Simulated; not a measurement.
Input structure:

```xyz
2
Lattice="4.6560 0.0000 0.0000 0.0000 4.6560 0.0000 0.0000 0.0000 5.0440" Properties=species:S:1:pos:R:3 pbc="T T T"
Sr    0.0000    0.0000    0.0000
Sr    2.3280    2.3280    2.5220
```

> Before looking at a picture, describe the arrangement of atoms.

The element is strontium. It belongs to space group I4/mmm (No. 139) and has a body-centred tetragonal lattice. The cell holds two atoms. Sr is coordinated by eight Sr in a cubic arrangement at 4.15 Å. The bonds build a three-dimensional framework.

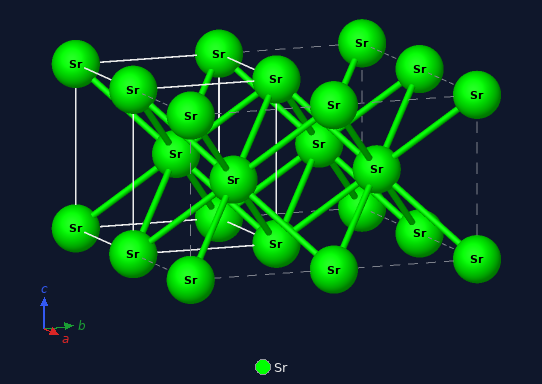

The figure gives a ball-and-stick picture of the atoms, viewed slightly off an axis. The picture spans 2×2×1 cells, one conventional unit cell being drawn with solid lines.

Source of the structure: a measured structure from the Crystallography Open Database. The cell was then strained or its atoms displaced on purpose. It was the input of a calculation with the program.

The PBEsol single point behind this took 13 s of wall time on one thread of Arm Neoverse N1, with a peak memory of 0.39 GiB. The host was shared with other jobs. The program was a development build.
